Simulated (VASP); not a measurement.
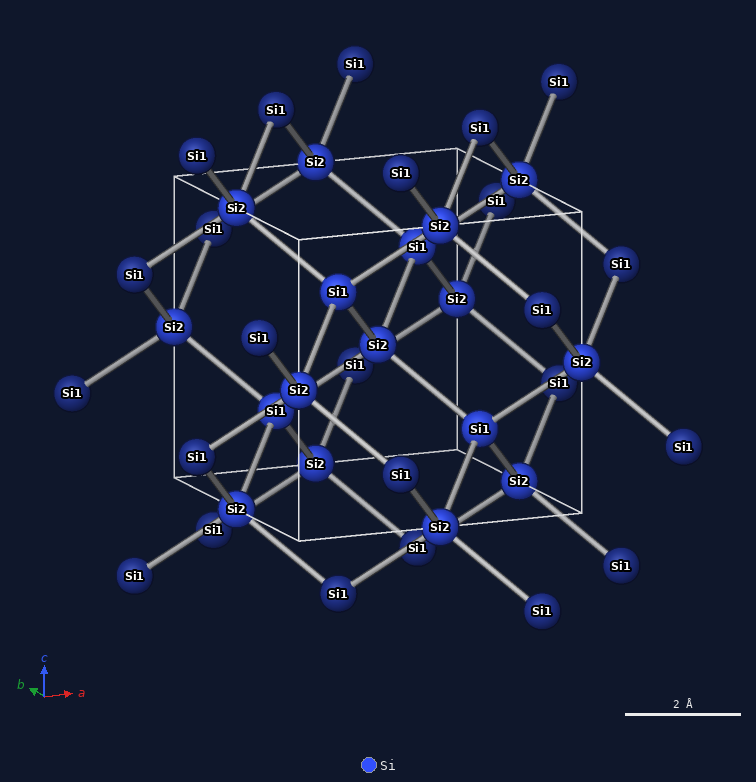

*The structure (ball-and-stick view of the cell 4 times as large as that of the calculation, set on its symmetry axes, seen slightly off an axis; neighbours outside the cell are drawn fainter; atoms are numbered from 1 in the order of the input). An atom can appear more than once, as a periodic image.*

Near neighbours in the periodic cell (some may lie outside the picture): Si has 4 Si at 2.34 Å.

## Electronic-structure run, with input and output: Si

System: Si (2 atoms in the cell).
Method: Kohn-Sham DFT of a periodic cell, LDA, VASP PAW LDA potentials, recommended, no spin polarisation (VASP 6.6.1).

The structure derives from an entry of the Crystallography Open Database.

**INCAR**
```
SYSTEM = Si
  PREC = Accurate
  ENCUT = 350
  EDIFF = 1E-7
  ISMEAR = 0
  SIGMA = 0.02
  LREAL = .False.
  LASPH = .True.
  NELM = 100
  ALGO = Normal
  ISIF = 2
  LWAVE = .False.
  LCHARG = .False.
```

**KPOINTS**
```
regular mesh
0
Gamma
  6 6 6
  0 0 0
```

**KPOINTS_OPT**
```
path GXWKGLUWLK,UX
15
line-mode
reciprocal
 0.0000000000  0.0000000000  0.0000000000  G
 0.5000000000  0.0000000000  0.5000000000  X

 0.5000000000  0.0000000000  0.5000000000  X
 0.5000000000  0.2500000000  0.7500000000  W

 0.5000000000  0.2500000000  0.7500000000  W
 0.3750000000  0.3750000000  0.7500000000  K

 0.3750000000  0.3750000000  0.7500000000  K
 0.0000000000  0.0000000000  0.0000000000  G

 0.0000000000  0.0000000000  0.0000000000  G
 0.5000000000  0.5000000000  0.5000000000  L

 0.5000000000  0.5000000000  0.5000000000  L
 0.6250000000  0.2500000000  0.6250000000  U

 0.6250000000  0.2500000000  0.6250000000  U
 0.5000000000  0.2500000000  0.7500000000  W

 0.5000000000  0.2500000000  0.7500000000  W
 0.5000000000  0.5000000000  0.5000000000  L

 0.5000000000  0.5000000000  0.5000000000  L
 0.3750000000  0.3750000000  0.7500000000  K

 0.6250000000  0.2500000000  0.6250000000  U
 0.5000000000  0.0000000000  0.5000000000  X
```

**POSCAR**
```
Si                                      
1.0
    0.0000000000      2.7017505687      2.7017505687
    2.7017505687      0.0000000000      2.7017505687
    2.7017505687      2.7017505687      0.0000000000
  Si            
     2
Direct
     0.7500000000000000    0.7500000000000000    0.7500000000000000
     0.5000000000000000    0.5000000000000000    0.5000000000000000
```

Launch command:
```bash
cat potpaw_LDA.64/Si/POTCAR > POTCAR
mpirun -np 1 vasp_std > vasp.out
```

**OSZICAR**
```
N       E                     dE             d eps       ncg     rms          rms(c)
DAV:   1     0.405011258751E+01    0.40501E+01   -0.28711E+03   256   0.604E+02
DAV:   2    -0.119702891942E+02   -0.16020E+02   -0.15841E+02   424   0.761E+01
DAV:   3    -0.121676827825E+02   -0.19739E+00   -0.19739E+00   344   0.108E+01
DAV:   4    -0.121683916014E+02   -0.70882E-03   -0.70882E-03   424   0.704E-01
DAV:   5    -0.121683920865E+02   -0.48505E-06   -0.48505E-06   336   0.138E-02    0.514E+00
DAV:   6    -0.119777609031E+02    0.19063E+00   -0.12965E-01   336   0.181E+00    0.309E+00
DAV:   7    -0.118913257872E+02    0.86435E-01   -0.22697E-01   296   0.244E+00    0.256E-01
DAV:   8    -0.118913715332E+02   -0.45746E-04   -0.66478E-03   280   0.613E-01    0.696E-02
DAV:   9    -0.118913558232E+02    0.15710E-04   -0.20555E-04   376   0.955E-02    0.599E-02
DAV:  10    -0.118913605947E+02   -0.47715E-05   -0.10273E-05   296   0.234E-02    0.351E-02
[... 51 further cycles ...]
DAV:   2     0.534037110724E+02   -0.24461E+03      384
DAV:   3     0.501494266290E+02   -0.32543E+01      360
DAV:   4     0.501410321813E+02   -0.83944E-02      480
DAV:   5     0.501410312966E+02   -0.88474E-06      352
DAV:   6     0.501410312949E+02   -0.16817E-08      448
       N       E                     dE             ncg
DAV:   1     0.255524141130E+04   -0.11911E+04       96
DAV:   2     0.246537236938E+04   -0.89869E+02      120
DAV:   3     0.246391858142E+04   -0.14538E+01      192
DAV:   4     0.246391826643E+04   -0.31499E-03      192
DAV:   5     0.246391826642E+04   -0.10842E-07      136
```

**Parts of OUTCAR**
```
SYSTEM = Si
   PREC = Accurate
   ENCUT = 350
   EDIFF = 1E-7
   ISMEAR = 0
   LREAL = .False.
   LASPH = .True.
   NELM = 100
   ISIF = 2

 ion  position               nearest neighbor table
   1  0.750  0.750  0.750-   2 2.34   2 2.34   2 2.34   2 2.34
   2  0.500  0.500  0.500-   1 2.34   1 2.34   1 2.34   1 2.34

  LATTYP: Found a face centered cubic cell.
 ALAT       =     5.4035011374

  Lattice vectors:

 A1 = (   0.0000000000,   2.7017505687,   2.7017505687)
 A2 = (   2.7017505687,   0.0000000000,   2.7017505687)
 A3 = (   2.7017505687,   2.7017505687,   0.0000000000)

Analysis of symmetry for initial positions (statically):
=====================================================================
 Subroutine PRICEL returns:
 Original cell was already a primitive cell.

 Routine SETGRP: Setting up the symmetry group for a
 face centered cubic supercell.

 Subroutine GETGRP returns: Found 48 space group operations
 (whereof 24 operations were pure point group operations)
 out of a pool of 48 trial point group operations.

The static configuration has the point symmetry T_d .
 The point group associated with its full space group is O_h .

Analysis of symmetry for dynamics (positions and initial velocities):
=====================================================================
 Subroutine PRICEL returns:
 Original cell was already a primitive cell.

 Routine SETGRP: Setting up the symmetry group for a
 face centered cubic supercell.

 Subroutine GETGRP returns: Found 48 space group operations
 (whereof 24 operations were pure point group operations)
 out of a pool of 48 trial point group operations.

The dynamic configuration has the point symmetry T_d .
 The point group associated with its full space group is O_h .

 Subroutine INISYM returns: Found 48 space group operations
 (whereof 24 operations are pure point group operations),
 and found     1 'primitive' translations

----------------------------------------------------------------------------------------

                                     Primitive cell

  volume of cell :      39.4426

  direct lattice vectors                    reciprocal lattice vectors
     0.000000000  2.701750569  2.701750569    -0.185065197  0.185065197  0.185065197
     2.701750569  0.000000000  2.701750569     0.185065197 -0.185065197  0.185065197
     2.701750569  2.701750569  0.000000000     0.185065197  0.185065197 -0.185065197

  length of vectors
     3.820852296  3.820852296  3.820852296     0.320542323  0.320542323  0.320542323

  position of ions in fractional coordinates (direct lattice)
     0.750000000  0.750000000  0.750000000
     0.500000000  0.500000000  0.500000000

  ion indices of the primitive-cell ions
   primitive index   ion index
                 1           1
                 2           2

----------------------------------------------------------------------------------------

 KPOINTS: regular mesh

Automatic generation of k-mesh.
 Grid dimensions read from file:
 generate k-points for:    6    6    6

 Generating k-lattice:

  Cartesian coordinates                     Fractional coordinates (reciprocal lattice)
    -0.030844199  0.030844199  0.030844199     0.166666667  0.000000000  0.000000000
     0.030844199 -0.030844199  0.030844199     0.000000000  0.166666667  0.000000000
     0.030844199  0.030844199 -0.030844199     0.000000000  0.000000000  0.166666667

  Length of vectors
     0.053423721  0.053423721  0.053423721

  Shift w.r.t. Gamma in fractional coordinates (k-lattice)
     0.000000000  0.000000000  0.000000000

 Subroutine IBZKPT returns following result:
 ===========================================

 Found     16 irreducible k-points:

 Following reciprocal coordinates:
            Coordinates               Weight
  0.000000  0.000000  0.000000      1.000000
  0.166667  0.000000  0.000000      8.000000
  0.333333  0.000000  0.000000      8.000000
  0.500000  0.000000  0.000000      4.000000
  0.166667  0.166667  0.000000      6.000000
  0.333333  0.166667  0.000000     24.000000
  0.500000  0.166667  0.000000     24.000000
 -0.333333  0.166667  0.000000     24.000000
 -0.166667  0.166667  0.000000     12.000000
  0.333333  0.333333  0.000000      6.000000
  0.500000  0.333333  0.000000     24.000000
 -0.333333  0.333333  0.000000     12.000000
  0.500000  0.500000  0.000000      3.000000
  0.500000  0.333333  0.166667     24.000000
 -0.333333  0.333333  0.166667     24.000000
 -0.333333  0.500000  0.166667     12.000000
   k-points           NKPTS =     16   k-points in BZ     NKDIM =     16   number of bands    NBANDS=      8
   number of dos      NEDOS =    301   number of ions     NIONS =      2
   total plane-waves  NPLWV =  13824
   dimension x,y,z NGX =    24 NGY =   24 NGZ =   24
   dimension x,y,z NGXF=    48 NGYF=   48 NGZF=   48
   ions per type =               2
   NGX,Y,Z   is equivalent  to a cutoff of  10.44, 10.44, 10.44 a.u.
   NGXF,Y,Z  is equivalent  to a cutoff of  20.88, 20.88, 20.88 a.u.
 SYSTEM =  Si
   PREC   = accura    normal or accurate (medium, high low for compatibility)
   ISTART =      0    job   : 0-new  1-cont  2-samecut
   ICHARG =      2    charge: 1-file 2-atom 10-const
   ISPIN  =      1    spin polarized calculation?
   LNONCOLLINEAR =      F non collinear calculations
   LSORBIT =      F    spin-orbit coupling
   LASPH  =      T    aspherical Exc in radial PAW
   ENCUT  =  350.0 eV  25.72 Ry    5.07 a.u.   5.83  5.83  5.83*2*pi/ulx,y,z
   NELM   =    100;   NELMIN=  2; NELMDL= -5     # of ELM steps
   EDIFF  = 0.1E-06   stopping-criterion for ELM
   LREAL  =      F    real-space projection
   EDIFFG = 0.1E-05   stopping-criterion for IOM
   NSW    =      0    number of steps for IOM
   IBRION =     -1    ionic relax: 0-MD 1-quasi-New 2-CG
   NFREE  =      0    steps in history (QN), initial steepest desc. (CG)
   ISIF   =      2    stress and relaxation
   ISYM   =      2    0-nonsym 1-usesym 2-fastsym
   POTIM  = 0.5000    time-step for ionic-motion
   TEBEG  =    0.0;   TEEND  =   0.0 temperature during run
   PSTRESS=    0.0 pullay stress
   NELECT =       8.0000    total number of electrons
   NUPDOWN=      -1.0000    fix difference up-down
   EMIN   =  10.00;   EMAX   =-10.00  energy-range for DOS
   EFERMI =   0.00;   METHOD = LEGACY
   ISMEAR =     0;   SIGMA  =   0.02  broadening in eV -4-tet -1-fermi 0-gaus
   EFERMI_NEDOS =   21; number of points for ismear=-14 and -15
   IALGO  =     38    algorithm
   IMIX   =      4    mixing-type and parameters
     AMIX     =   0.40;   BMIX     =  1.00
     AMIX_MAG =   1.60;   BMIX_MAG =  1.00
  volume/ion in A,a.u.               =      19.72       133.09
  Fermi-wavevector in a.u.,A,eV,Ry     =   0.961870  1.817670 12.588019  0.925193
  Thomas-Fermi vector in A             =   2.091279
   LORBIT       =      0    0 simple, 1 ext, 2 COOP (PROOUT), +10 PAW based schemes
   GGA     = CA    functional components
   LHFCALC =     F    Hartree Fock is set to
   AEXX    =    0.0000 exact exchange contribution
   IVDW    =     0    specifies the selected vdW correction
   LEPSILON=     F    determine dielectric tensor
   LRPA    =     F    only Hartree local field effects (RPA)
 non-spin polarized calculation
 Gauss-broadening in eV      SIGMA  =   0.02
  energy-cutoff  :      350.00
  volume of cell :       39.44
 maximum number of plane-waves:       598
   NGX = 11   NGY = 11   NGZ = 11

 number of electron       7.9999998 magnetization

 Free energy of the ion-electron system (eV)
  ---------------------------------------------------
  ext. energy  EPLUGINS =         0.00000000
  ---------------------------------------------------
  free energy    TOTEN  =       -11.89136058 eV

  energy without entropy =      -11.89136058  energy(sigma->0) =      -11.89136058

 E-fermi :   6.0327     XC(G=0):  -9.6596     alpha+bet :-12.2713

 val. band max:        5.9343486679   @ k =   0.0000   0.0000   0.0000
 cond. band min:       6.5048951974   @ k =   0.5000   0.5000   0.0000
 fundamental gap:      0.5705465295
 Fermi energy:         6.0327334268

 k-point     1 :       0.0000    0.0000    0.0000
  band No.  band energies     occupation
      1      -6.1298      2.00000
      2       5.9343      2.00000
      3       5.9343      2.00000
      4       5.9343      2.00000
      5       8.4623      0.00000
      6       8.4623      0.00000
      7       8.4623      0.00000
      8       9.3153      0.00000

 k-point     2 :       0.1667    0.0000    0.0000
  band No.  band energies     occupation
      1      -5.7636      2.00000
      2       3.5253      2.00000
      3       5.4765      2.00000
      4       5.4765      2.00000
      5       8.2422      0.00000
      6       9.1167      0.00000
      7       9.1167      0.00000
      8      11.3824      0.00000

 k-point     3 :       0.3333    0.0000    0.0000
  band No.  band energies     occupation
      1      -4.7317      2.00000
      2       0.5363      2.00000
      3       4.9228      2.00000
      4       4.9228      2.00000
      5       7.6424      0.00000
      6       9.3958      0.00000
      7       9.3958      0.00000
      8      13.6644      0.00000

 k-point     4 :       0.5000    0.0000    0.0000
  band No.  band energies     occupation
      1      -3.7519      2.00000
      2      -1.1309      2.00000
      3       4.7245      2.00000
      4       4.7245      2.00000
      5       7.4153      0.00000
      6       9.2167      0.00000
      7       9.2167      0.00000
      8      13.4641      0.00000

 k-point     5 :       0.1667    0.1667    0.0000
  band No.  band energies     occupation
      1      -5.6392      2.00000
      2       3.8950      2.00000
      3       4.7176      2.00000
      4       4.7176      2.00000
      5       7.5569      0.00000
      6      10.1873      0.00000
      7      10.2660      0.00000
      8      10.2660      0.00000

 k-point     6 :       0.3333    0.1667    0.0000
  band No.  band energies     occupation
      1      -4.8120      2.00000
      2       1.4631      2.00000
      3       3.9037      2.00000
      4       4.1592      2.00000
      5       7.8141      0.00000
      6       9.9466      0.00000
      7      10.4065      0.00000
      8      10.9896      0.00000

 k-point     7 :       0.5000    0.1667    0.0000
  band No.  band energies     occupation
      1      -3.5951      2.00000
      2      -0.7458      2.00000
      3       3.1068      2.00000
      4       4.1325      2.00000
      5       7.8859      0.00000
      6      10.0047      0.00000
      7      10.5183      0.00000
      8      12.3054      0.00000

 k-point     8 :      -0.3333    0.1667    0.0000
  band No.  band energies     occupation
      1      -3.9898      2.00000
      2      -0.1336      2.00000
      3       2.8267      2.00000
      4       4.6213      2.00000
      5       8.3176      0.00000
      6       9.9972      0.00000
      7      10.1250      0.00000
      8      13.1730      0.00000

 k-point     9 :      -0.1667    0.1667    0.0000
  band No.  band energies     occupation
      1      -5.1669      2.00000
      2       2.1926      2.00000
      3       3.4617      2.00000
      4       5.3662      2.00000
      5       8.9459      0.00000
      6       9.4635      0.00000
      7       9.7272      0.00000
      8      11.5447      0.00000

 k-point    10 :       0.3333    0.3333    0.0000
  band No.  band energies     occupation
      1      -4.1999      2.00000
      2       0.9065      2.00000
      3       3.4781      2.00000
      4       3.4781      2.00000
      5       6.5396      0.00000
      6       7.7974      0.00000
      7      13.1937      0.00000
      8      13.1937      0.00000

 k-point    11 :       0.5000    0.3333    0.0000
  band No.  band energies     occupation
      1      -3.0173      2.00000
      2      -0.6638      2.00000
      3       2.2183      2.00000
      4       3.3411      2.00000
      5       6.8696      0.00000
      6       8.5565      0.00000
      7      13.3745      0.00000
      8      13.4004      0.00000

 k-point    12 :      -0.3333    0.3333    0.0000
  band No.  band energies     occupation
      1      -2.8105      2.00000
      2      -0.8778      2.00000
      3       1.4134      2.00000
      4       3.7912      2.00000
      5       7.3857      0.00000
      6      11.6577      0.00000
      7      12.3996      0.00000
      8      12.9933      0.00000

 k-point    13 :       0.5000    0.5000    0.0000
  band No.  band energies     occupation
      1      -1.9303      2.00000
      2      -1.9303      2.00000
      3       3.0388      2.00000
      4       3.0388      2.00000
      5       6.5049      0.00000
      6       6.5049      0.00000
      7      16.0410      0.00000
      8      16.0410      0.00000

 k-point    14 :       0.5000    0.3333    0.1667
  band No.  band energies     occupation
      1      -3.8065      2.00000
      2       0.2633      2.00000
      3       2.2821      2.00000
      4       3.5904      2.00000
      5       8.7148      0.00000
      6       9.5479      0.00000
      7      10.1384      0.00000
      8      12.9867      0.00000

 k-point    15 :      -0.3333    0.3333    0.1667
  band No.  band energies     occupation
      1      -2.7994      2.00000
      2      -0.9587      2.00000
      3       1.8357      2.00000
      4       3.1098      2.00000
      5       9.1952      0.00000
      6       9.4406      0.00000
      7      11.9764      0.00000
      8      12.4265      0.00000

 k-point    16 :      -0.3333    0.5000    0.1667
  band No.  band energies     occupation
      1      -1.8027      2.00000
      2      -1.8027      2.00000
      3       2.2037      2.00000
      4       2.2037      2.00000
      5       8.5916      0.00000
      6       8.5916      0.00000
      7      12.6681      0.00000
      8      12.6681      0.00000

------------------------ aborting loop because EDIFF is reached ----------------------------------------

  FORCE on cell =-STRESS in cart. coord.  units (eV):
  Direction    XX          YY          ZZ          XY          YZ          ZX
  --------------------------------------------------------------------------------------
  -------------------------------------------------------------------------------------
  Total       -0.0007099     -0.0007099     -0.0007099      0.0000000      0.0000000      0.0000000
  in kB       -0.0288363     -0.0288363     -0.0288363      0.0000000      0.0000000      0.0000000
  external PRESSURE =      -0.0288363 kB  Pullay stress =       0.0000000 kB

 VOLUME and BASIS-vectors are now :
 -----------------------------------------------------------------------------
  energy-cutoff  :      350.00
  volume of cell :       39.44
      direct lattice vectors                 reciprocal lattice vectors
     0.000000000  2.701750569  2.701750569    -0.185065197  0.185065197  0.185065197
     2.701750569  0.000000000  2.701750569     0.185065197 -0.185065197  0.185065197
     2.701750569  2.701750569  0.000000000     0.185065197  0.185065197 -0.185065197

 POSITION                                       TOTAL-FORCE (eV/Angst)
 -----------------------------------------------------------------------------------
      4.05263      4.05263      4.05263         0.000000      0.000000      0.000000
      2.70175      2.70175      2.70175        -0.000000     -0.000000     -0.000000
 -----------------------------------------------------------------------------------
    total drift:                                0.000000      0.000000      0.000000

  FREE ENERGIE OF THE ION-ELECTRON SYSTEM (eV)
  ---------------------------------------------------
  free  energy   TOTEN  =       -11.8913605758 eV

  energy  without entropy=      -11.8913605758  energy(sigma->0) =      -11.89136058
```

**CONTCAR**
```
Si
   1.00000000000000
     0.0000000000000000    2.7017505687000001    2.7017505687000001
     2.7017505687000001    0.0000000000000000    2.7017505687000001
     2.7017505687000001    2.7017505687000001    0.0000000000000000
  Si
     2
Direct
     0.7500000000000000    0.7500000000000000    0.7500000000000000
     0.5000000000000000    0.5000000000000000    0.5000000000000000

  0.00000000E+00  0.00000000E+00  0.00000000E+00
  0.00000000E+00  0.00000000E+00  0.00000000E+00
```

**Key numbers**

```json
{"quantity": "outcome", "value": "converged"}
{"quantity": "space group (tolerance 0.01 Å)", "value": "Fd-3m (227)"}
{"quantity": "electrons treated", "value": "8"}
{"quantity": "free energy", "value": "−11.8914 eV"}
{"quantity": "gap on the k-point mesh", "value": "0.57 eV"}
{"quantity": "gap on the band path", "value": "0.44 eV"}
{"quantity": "pressure", "value": "0.00 GPa"}
{"quantity": "largest force (length of the vector)", "value": "under 0.001 eV/Å"}
{"quantity": "hardware", "value": "1 thread of AMD EPYC (Zen 3), 360 GiB of memory available, shared host"}
{"quantity": "wall time", "value": "18 s"}
{"quantity": "peak memory", "value": "0.08 GiB"}
```
